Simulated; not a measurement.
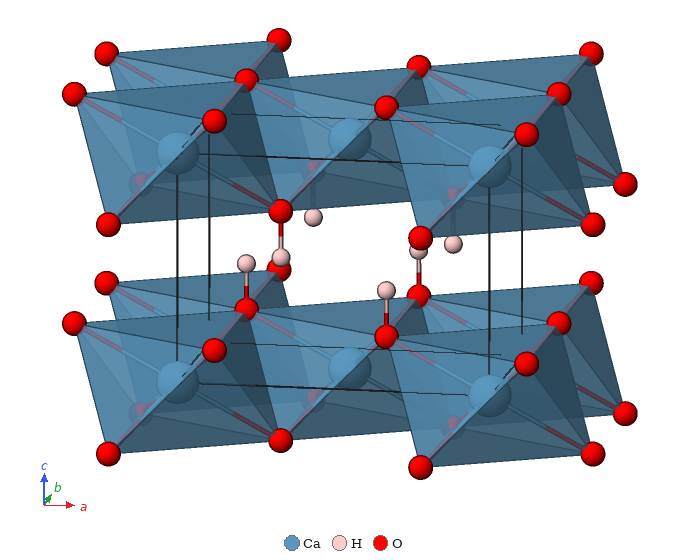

Crystal structure, polyhedral style, seen slightly off an axis. The box is the conventional unit cell; atoms on or close to its faces, edges and corners are drawn wherever they repeat. Some atoms of the next cells are drawn as well.

CaH2O2, space group C2/m (No. 12), a = 6.416 Å, b = 3.568 Å, c = 4.763 Å, α = 90.00°, β = 90.00°, γ = 90.00°. The cell started as a structure based on an entry of the Crystallography Open Database. The cell was then strained or its atoms displaced on purpose. It was run through an electronic-structure code as a DFT input.

This one geometry was computed with an electronic-structure code (DFT, plane waves, PAW) at three levels of theory: r2SCAN, PBE and HSE06.

Which level gives the highest pressure at this volume, and what does that say about its equilibrium volume?

Answer. Highest: PBE (1.4 GPa), which points to the largest equilibrium volume. Lowest, with the smallest volume: r2SCAN (-1.2 GPa) and HSE06 (-0.9 GPa). Levels within 0.5 GPa of each other can't be told apart.

How does the band gap change with the level of theory?

Answer. PBE: a gap of 4.16 eV, direct; r2SCAN: a gap of 4.75 eV, direct; HSE06: a gap of 5.87 eV, direct.

Collect the results in a table.

Answer.
| level | cutoff (eV) | k-mesh of the run's cell | gap (eV) | pressure (GPa) |
| --- | --- | --- | --- | --- |
| r2SCAN | 500 | 12×12×6 | 4.75 | -1.2 |
| PBE | 420 | 12×12×6 | 4.16 | 1.4 |
| HSE06 | 420 | 6×6×4 | 5.87 | -0.9 |

Gaps are taken on the k-mesh, the band path or extra points of each run.

Wall times with 5 atoms in the input: PBE single point, 5 s; r2SCAN single point, 9.2 s; HSE06 single point, 42 s. They ran on 4 threads of Arm Neoverse V1. Launch command: `dft run input.yaml --threads 4 --pin off --max-ram 4608MiB --backend cpu --events-out ev --progress --plain --runs-dir out`. Each time covers all that its run computed. The hosts were shared, and the program was a development build.
